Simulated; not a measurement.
System: BN, space group F-43m (No. 216).

Input file:
```
crystal:
  lattice:
    - [0.0, 1.813001, 1.813001]
    - [1.813001, 0.0, 1.813001]
    - [1.813001, 1.813001, 0.0]
  atoms:
    - { symbol: "N", position: [0.25, 0.25, 0.25] }
    - { symbol: B, position: [0.0, 0.0, 0.0] }
hamiltonian:
  xc: pbesol
  pseudopotentials: { kind: paw }
kpoints:
  mp_grid: { grid: [10, 10, 10] }
scf:
  occupations: { method: fixed }
output:
  forces: true
  stress: true
elastic:
  mode: relaxed_ion
  stencil: two_point
```

Command:
```bash
dft run input.yaml --threads 2 --pin off --max-ram 5632MiB --backend cpu --events-out ev --progress --plain --runs-dir out
```

How it was computed, with an electronic-structure code: plane-wave DFT, no spin polarisation; elastic constants in Voigt order on the axes of the given cell. Level: PBEsol.

k mesh 10×10×10; occupations fixed; potentials built-in PAW; wave cutoff 420 eV; density cutoff 1680 eV; program settings xc grid level 2, xc grid task forces.

What does the calculation give for the sound velocities against the direction of travel in the xy, xz and yz planes, from the elastic constants and the density?

Along x the longitudinal wave runs at 14.86 km/s and the transverse ones at 11.25 and 11.25 km/s, the same along y and z; along x + y they run at 16.14, 11.25 and 9.32 km/s (density 3.46 g/cm³). Over all directions E runs from 707 to 936 GPa, a ratio of 1.32. E is 707 GPa along x, y and z alike, and 936 GPa along the body diagonal x + y + z. The Hill averages are K = 363 GPa and G = 376 GPa; K/G = 0.96.

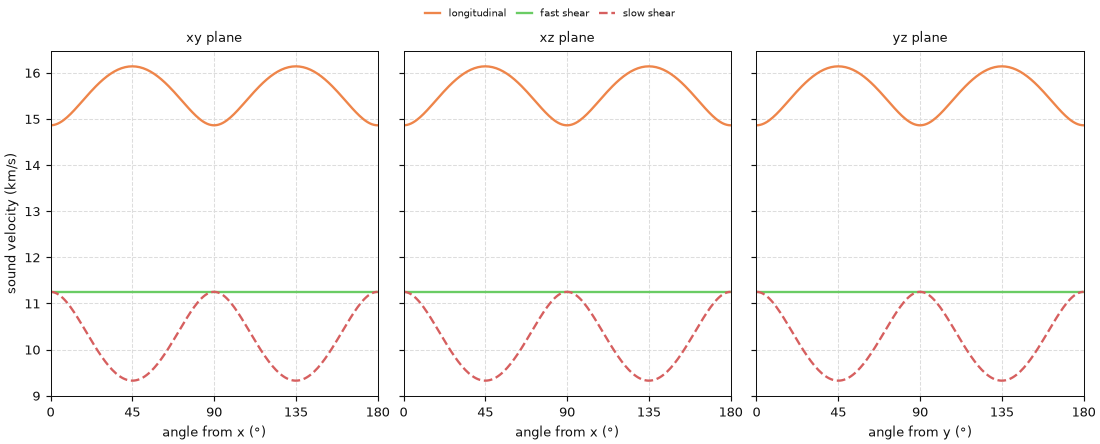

Note: cell stressed by over 3 GPa; pulay correction over one gpa.

Timing: the PBEsol elastic-constant run behind this (2 atoms in its input) took 8.9 s of wall time on 2 threads of Intel Xeon at 2.7 GHz, with a peak memory of 0.34 GiB. The host was shared with other jobs. The program was a development build.
